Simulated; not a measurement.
Consider WO₂.

```
W O
1.0
     0.00000    4.99668    0.00000
     0.01615    0.00000    4.99678
     2.69993    0.00000   -0.00873
W O
2 4
Direct
  0.50000 0.50000 0.00000
  0.00000 0.00000 0.50000
  0.71955 0.71951 0.50000
  0.21955 0.78049 0.00000
  0.28045 0.28049 0.50000
  0.78045 0.21951 0.00000
```

Space group P4₂/mnm; a structure from a database of computed crystals, not necessarily the ambient phase.

The calculation used DFT PBE, scalar-relativistic, plane waves, PAW.

### What can the converged valence pseudo-density and electron localisation function tell about the bonding?

W–O (1.98 Å): the density is about 0.88 e/Å³ at the midpoint; the ELF peaks at about 0.85 in the valence shell of O, 0.6 Å from its nucleus, and drops to about 0.20 between the two atoms.
Bader's partition of the density gives W +2.27 and O −1.13 e.

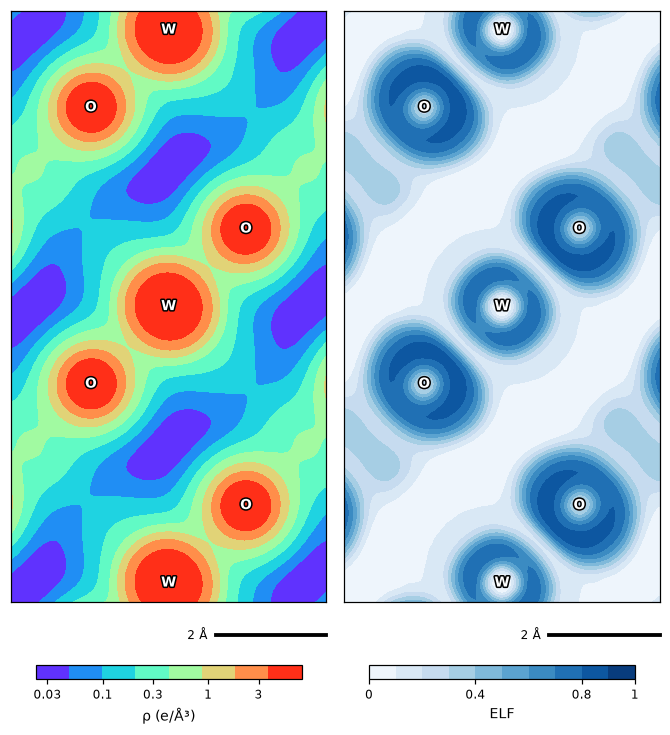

Computed valence pseudo-density and electron localisation function on the (001) plane of the conventional cell, in this order. 

Core electrons are frozen (PAW), and the valence fields are smoothed inside the atomic spheres.

Time and hardware: a run of the PBE single point behind this (6 atoms in its input) took 3.1 min (wall time) on one thread of Intel Xeon Platinum 8488C (Sapphire Rapids), with a peak memory of 1.5 GiB. The host was shared with other jobs. The program was a development build.
